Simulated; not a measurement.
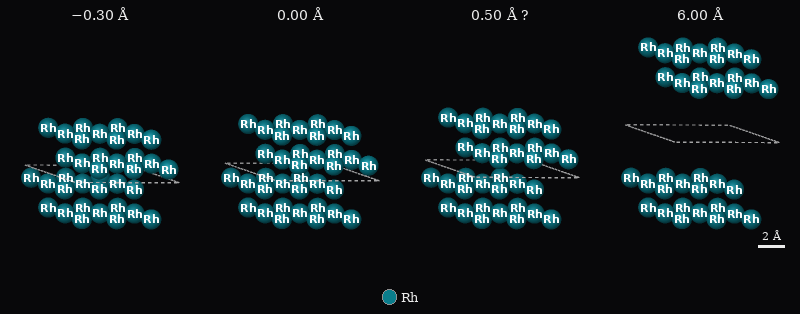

Energy scan for a crystal of Rh (Fm-3m), in which the crystal is pulled apart rigidly along the normal of the (1 1 1) plane of the conventional cell, at a cut between a plane of Rh below and one of Rh above, 2.18 Å apart. One cut stands in each cell, which starts 13.1 Å high; nothing is relaxed, and the dashed outline marks the cut. The picture is a spheres-only view of the layers on both sides of the cut, seen from the side, nearly along the cut plane.

Method: DFT PBEsol, scalar-relativistic, plane waves, PAW. Settings: plane-wave cutoff 420 eV; k-point mesh 25 × 25 × 5; occupations gaussian; smearing width 0.15 eV; no spin polarisation. Energies (free energies at the smearing named) are counted from the relaxed crystal.

```
opening (Å)  ΔE per area (J/m²)
      −0.30               1.348
      −0.15               0.281
       0.00               0.000
       0.25               0.465
       0.50                   ?
       0.75               2.258
       1.00               3.014
       1.50               4.023
       2.00               4.531
       3.00               4.856
       4.50               4.908
       6.00               4.911
```

**Fill in the missing row.**

A straight line between the two neighbours gives 1.361 J/m². A cubic through the four nearest rows (0.00, 0.25, 0.75, 1.00) gives, with Lagrange weights, (−0.1667)(0.000) + (0.6667)(0.465) + (0.6667)(2.258) + (−0.1667)(3.014) = 1.313 J/m². The calculation gives 1.359 J/m², so the cubic is 0.046 J/m² too low and the straight line 0.002 J/m² too high.

The whole profile:

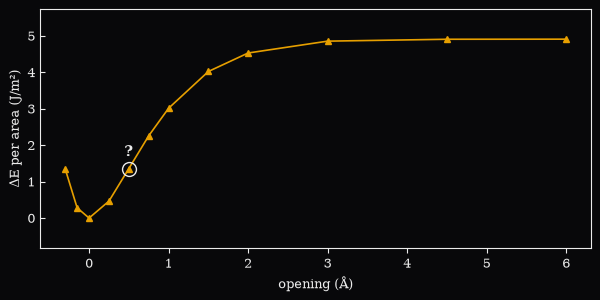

Run times: 12 of the runs behind this (PBEsol single point; inputs of 6 atoms) needed 14 to 26 s of wall time each (median 19 s), on 2 threads of Intel Xeon 6975P-C (Granite Rapids). Launch command: `dft run input.yaml --threads 2 --pin off --max-ram 5120MiB --backend cpu --events-out ev --progress --plain --runs-dir out`. The hosts were shared with other jobs. The program was a development build.
